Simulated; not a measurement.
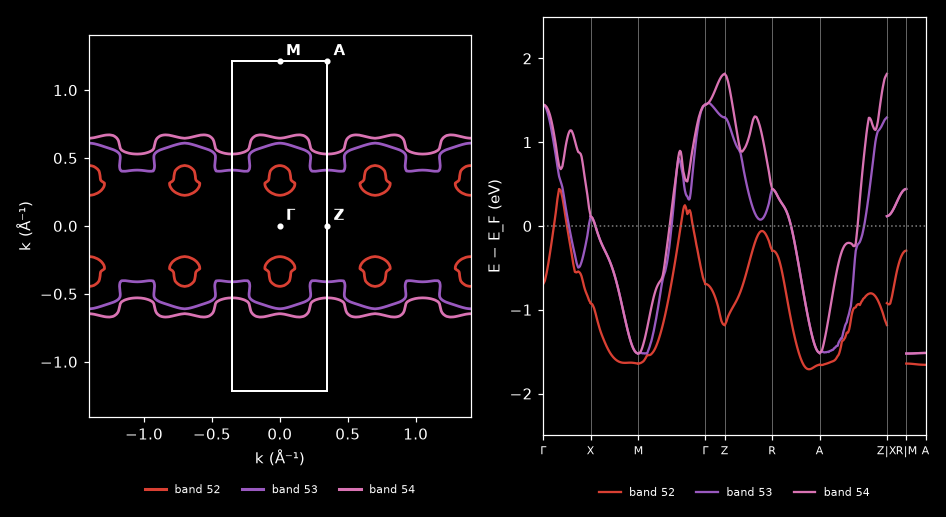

HfCuSi$_{2}$ (P4/nmm): cut through the Fermi surface in the plane through Γ, Z and M, and the bands that cross the Fermi level.

Level of theory: DFT PBE, scalar-relativistic, plane waves, PAW; levels and slopes on a dense k mesh at the converged density. No spin polarisation. The levels come from a k mesh of 30×30×12 points. The geometry was not relaxed (residual pressure 3 GPa, largest force 0.3 eV/Å). The cell comes from a database of computed structures, not from a measurement.

> For each band, read its level at the labelled points (eV from the Fermi level).

```json
{"band": "band 52", "Γ": "−0.69", "Z": "−1.18", "M": "−1.64", "A": "−1.66", "R": "−0.29", "X": "−0.92"}
{"band": "band 53", "Γ": "+1.45", "Z": "+1.29", "M": "−1.52", "A": "−1.52", "R": "+0.44", "X": "+0.12"}
{"band": "band 54", "Γ": "+1.45", "Z": "+1.81", "M": "−1.52", "A": "−1.52", "R": "+0.44", "X": "+0.12"}
```

Negative values are filled states.

Spin-orbit coupling is left out; with Hf it can split, shift or remove sheets. A band edge lies within 0.03 eV of the Fermi level, so pockets and density of states there aren't settled.

The run behind this (8 atoms in its input) took 6.8 min of wall time on 2 threads of Arm Neoverse N1, with a peak memory of 2.7 GiB. Command: `dft run input.yaml --threads 2 --pin off --max-ram 5120MiB --backend cpu --events-out ev --progress --plain --runs-dir out`. The host was shared, and the program was a development build.
